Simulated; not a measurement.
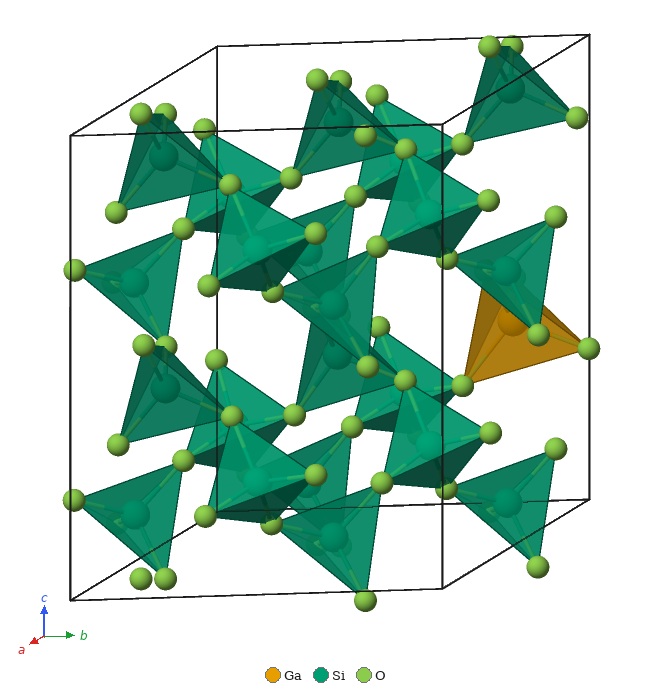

Structure drawing (polyhedral), viewed slightly off an axis. Lines trace the edges of the simulation cell. Some neighbours outside the box are added.

The lattice constants are a = 8.271 Å, b = 8.271 Å, c = 10.609 Å, α = 90.00°, β = 90.00°, γ = 120.00°.

Bonding distances used: Ga–O up to 2.44 Å, O–Si up to 2.05 Å (cut-off distances).

The composition is GaSi$_{17}$O$_{36}$.

> Give the crystal system and centring.

Base-centred monoclinic.

> What lies around Si?

Four O in a distorted tetrahedral arrangement at about 1.6 Å.

> What lies around Ga?

Four O in a tetrahedral arrangement at about 1.8 Å.

> What is the topology of the bonding, in broad terms?

The bonds build a three-dimensional framework.

> State the type of polyhedra and their mode of sharing.

The polyhedra are GaO4 tetrahedra and SiO4 tetrahedra; they share corners.

It goes back to a structure as deposited in the Crystallography Open Database, repeated into a supercell with a point defect put in. The atoms were relaxed in a fixed cell with DFT, PBE, plane-wave PAW, scalar-relativistic, frozen cores.

At this level of theory the cell isn't at rest (compressed, at 6 GPa), so its distances can differ from those at equilibrium, the more so the softer the solid.

Run time: the run behind this (54 atoms in its input) needed 5.9 min on 4 threads of Intel Xeon Platinum 8259CL (Skylake/Cascade Lake), with a peak memory of 3.2 GiB. The command was `dft run input.yaml --threads 4 --pin off --max-ram 8192MiB --backend cpu --events-out ev --progress --plain --runs-dir out`. The host was shared with other jobs. The program was a development build.
